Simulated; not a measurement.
System: Ge₂Pt, space group Pnnm (No. 58).

The cell holds 6 atoms.

Computed with an electronic-structure code: volume and cell lengths of one structure relaxed by several density functionals; plane waves with PAW datasets, Γ-centred k mesh. All runs: no spin polarisation.

| setting | value |
| --- | --- |
| occupations | Gaussian |
| smearing width | 0.1 eV |

The space group named is that of the starting cell.

Describe the result: the volume by functional. The cases: PBE+D3(BJ); PBE; PBEsol.

PBEsol gives 17.446 Å³/atom, PBE+D3(BJ) 17.586 Å³/atom and PBE 18.258 Å³/atom.

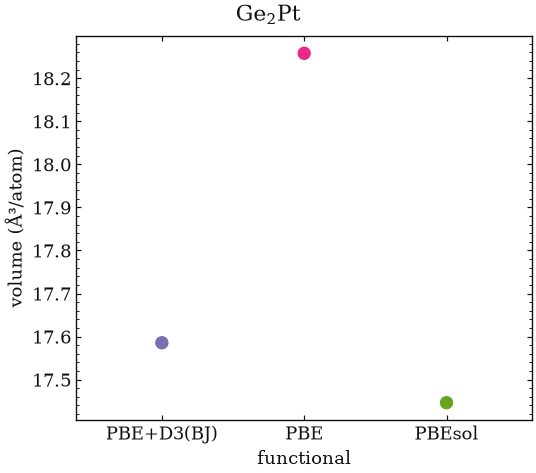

Cost: 3 of the runs behind this (inputs of 6 atoms) needed 78 to 93 s of wall time each, on one thread of AMD EPYC 9R45 (Zen 5). The hosts were shared with other jobs. The program was a development build.
